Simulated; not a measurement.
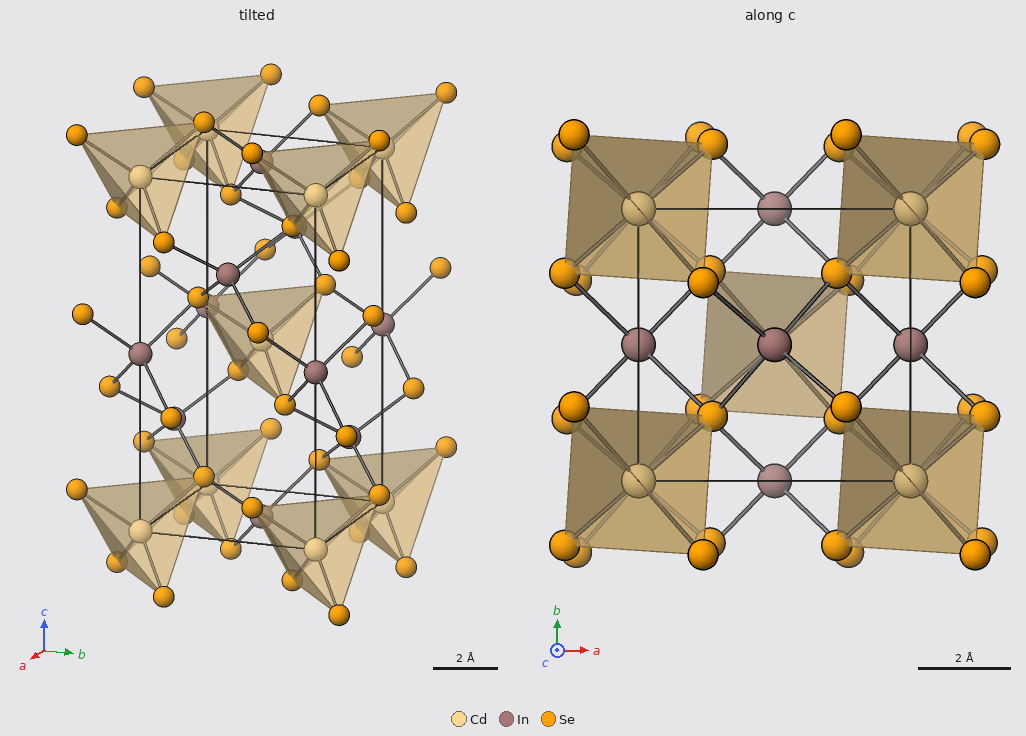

Polyhedral drawing of the structure, looking slightly off an axis and along the c axis. The conventional unit cell is outlined; an atom on or near a face, edge or corner is repeated at each equivalent position. Some atoms of the next cells are drawn as well.

A stick is drawn for Cd–Se up to 3.36 Å, In–Se up to 3.29 Å (cut-off distances).

The composition is CdIn2Se4.

> What lies around Cd?

Each Cd has four Se in a tetrahedral arrangement at about 2.7 Å.

> What are the neighbours of In?

Each In has four Se in a distorted tetrahedral arrangement at about 2.6 Å.

> Describe the bonded network.

The bonds build a three-dimensional framework.

> What shapes are drawn, and how do they link up?

The polyhedra are CdSe4 tetrahedra; they share no atoms with one another.

Its origin is a structure listed in the Materials Project. The picture shows the end point of a geometry optimisation with DFT, r2SCAN, plane waves, PAW.

Timing: the r2SCAN relaxation behind this (7 atoms in its input) took 2.7 min of wall time on 2 threads of AMD EPYC 7R13 (Zen 3), with a peak memory of 1.4 GiB. The host was shared, so the time is rough. The program was a development build.
